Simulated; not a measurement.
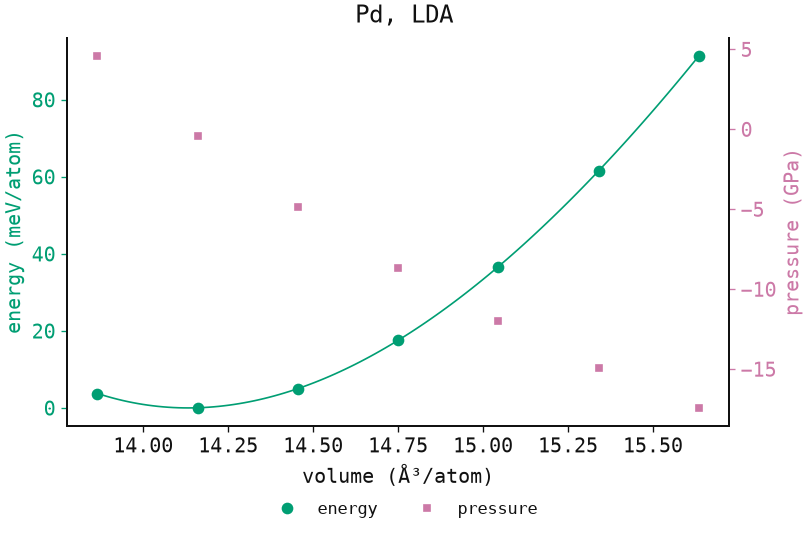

The plot gives the computed energy and pressure against volume for Pd, space group Fm-3m (No. 225).

Cell as given: a = 2.753 Å, b = 2.753 Å, c = 2.753 Å, α = 60.00°, β = 60.00°, γ = 60.00°; 1 atom.

How it was computed, with an electronic-structure code: plane-wave DFT, no spin polarisation; energies at scaled volumes of the given cell, shape and fractions fixed, counted from the fit's minimum, third-order Birch-Murnaghan fit. Level: LDA.

| setting | value |
| --- | --- |
| k mesh | 12×12×12 |
| occupations | Fermi–Dirac |
| smearing width | 0.05 eV |
| potentials | built-in PAW |
| wave cutoff | 420 eV |
| density cutoff | 1680 eV |

How stiff is the solid, and where is its volume at rest?

A third-order Birch–Murnaghan fit gives V0 = 14.13 Å³/atom, B0 = 229 GPa and B′ = 5.6.

How does the pressure vary with volume?

It falls from 4.59 GPa at volume 13.865 Å³/atom to −17.43 GPa at 15.635 Å³/atom, and changes sign near 14.13 Å³/atom.

The LDA equation of state behind this took 5.5 s (wall time) on 2 threads of AMD EPYC 7R13 (Zen 3). The host was shared, so the time is rough. The program was a development build.
